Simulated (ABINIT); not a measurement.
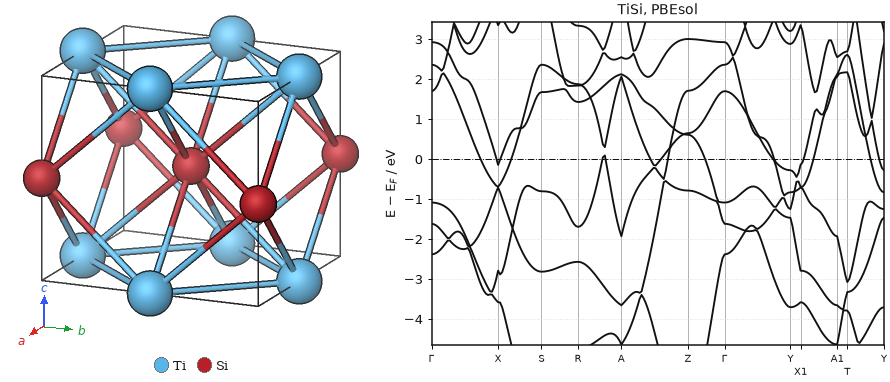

Band structure, beside the structure. Energies are counted from the Fermi level. The path runs straight from each named point to the next.

Input of the run:

```
# Datasets: ground state, then fixed potential
ndtset 2

# Pseudopotentials
pp_dirpath "./"
pseudos "Ti.upf, Si.upf"

# Structure
acell 2.7897730971 2.7897730971 3.803934 Angstrom
rprim
     0.6510128017    -0.7590667507     0.0000000000
     0.6510128017     0.7590667507     0.0000000000
     0.0000000000     0.0000000000     1.0000000000
ntypat 2
znucl 22 14
natom 2
typat 1 2
xred
     0.5000000000     0.5000000000     0.0000000000
     0.0000000000     0.0000000000     0.5000000000
chkprim 0
chksymtnons 0
tolsym 1.0e-6

# Plane-wave basis
ecut 42.0

# Exchange and correlation
ixc -116133

# Bands and occupations
occopt 3
tsmear 0.05 eV

# SCF cycle
nstep 100

# Output
iomode 3
prtwf 0
prteig 0
prtebands 0
enunit 1
prtden1 1

# Dataset 1
kptopt1 1
ngkpt1 10 10 7
nshiftk1 1
shiftk1 0.0 0.0 0.0
nband1 12
tolvrs1 1.0e-10

# Dataset 2: bands along G-X-S-R-A-Z-G-Y-X1-A1-T-Y
iscf2 -2
getden2 1
nband2 18
nbdbuf2 4
tolwfr2 1.0e-11
kptopt2 -11
ndivsm2 5
prteig2 1
prtvol2 -3
kptbounds2
     0.0000000000     0.0000000000     0.0000000000
     0.4338904303     0.4338904303     0.0000000000
     0.0000000000     0.5000000000     0.0000000000
     0.0000000000     0.5000000000     0.5000000000
     0.4338904303     0.4338904303     0.5000000000
     0.0000000000     0.0000000000     0.5000000000
     0.0000000000     0.0000000000     0.0000000000
    -0.5000000000     0.5000000000     0.0000000000
    -0.4338904303     0.5661095697     0.0000000000
    -0.4338904303     0.5661095697     0.5000000000
    -0.5000000000     0.5000000000     0.5000000000
    -0.5000000000     0.5000000000     0.0000000000
```

System: TiSi, space group Cmmm, 2 atoms in the primitive cell.

Method: PBEsol, PseudoDojo NC SR PBEsol v0.4.1 standard, no spin polarisation, no spin-orbit coupling, 10×10×7 k mesh, 1143 eV cutoff, Fermi-Dirac smearing of 0.05 eV (ABINIT).

### Is there a gap at the Fermi level?

A metal: bands cross the Fermi level along this path.

### Which levels at R lie nearest to the Fermi level?

At R the nearest levels lie 1.69 eV below and 1.43 eV above the Fermi level.

The cell is at −4 GPa in this functional. The cell comes from a database of computed structures, and whether it is the stable form of this composition wasn't checked. Bands are joined in order of energy, so crossings between the computed points show as kinks or gaps. In reduced coordinates of the cell that was run, X is (0.434, 0.434, 0), S is (0, 0.5, 0), R is (0, 0.5, 0.5), A is (0.434, 0.434, 0.5), Z is (0, 0, 0.5), Y is (−0.5, 0.5, 0), X1 is (−0.434, 0.566, 0), A1 is (−0.434, 0.566, 0.5) and T is (−0.5, 0.5, 0.5).

Timing: the PBEsol band structure behind this (2 atoms in its input) took 4.6 min of wall time on one thread of Arm Neoverse V1. The command was `abinit run.abi > log 2>&1`. The host was shared with other jobs, which can slow a run.
